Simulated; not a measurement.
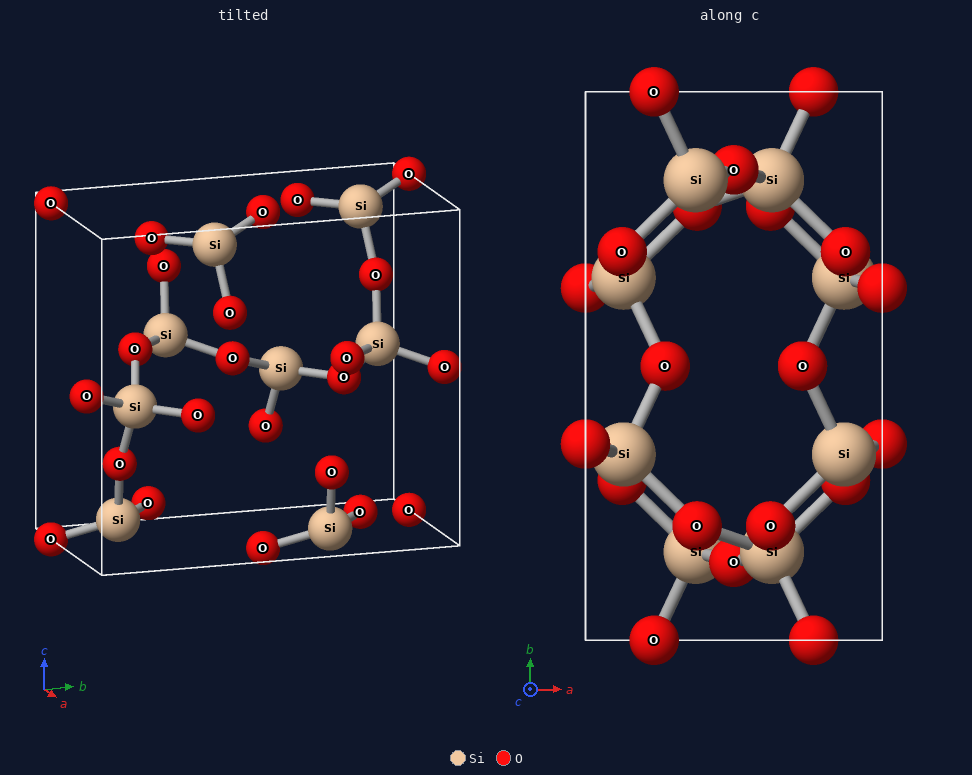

The crystal in a ball-and-stick representation, seen slightly off an axis and along the c axis. The box is the conventional unit cell; atoms on or close to its faces, edges and corners are drawn wherever they repeat.

- Chemical formula SiO₂.
- Symmetry: C222_1 (No. 20), base-centred orthorhombic lattice.
- Cell content 8 Si, 16 O; Z = 8.
- The Si atoms are each bonded to four O in a tetrahedral arrangement. About every O there are two Si.
- The bonds build a three-dimensional framework.

Origin of the cell: a structure listed in the Materials Project. It was relaxed with DFT PBE, scalar-relativistic, plane waves, PAW under a constraint or pressure on the cell, so some stress remains.

The run behind this (12 atoms in its input) took 4.2 min of wall time on 2 threads of Arm Neoverse V1, with a peak memory of 0.61 GiB. The host was shared, and the program was a development build.
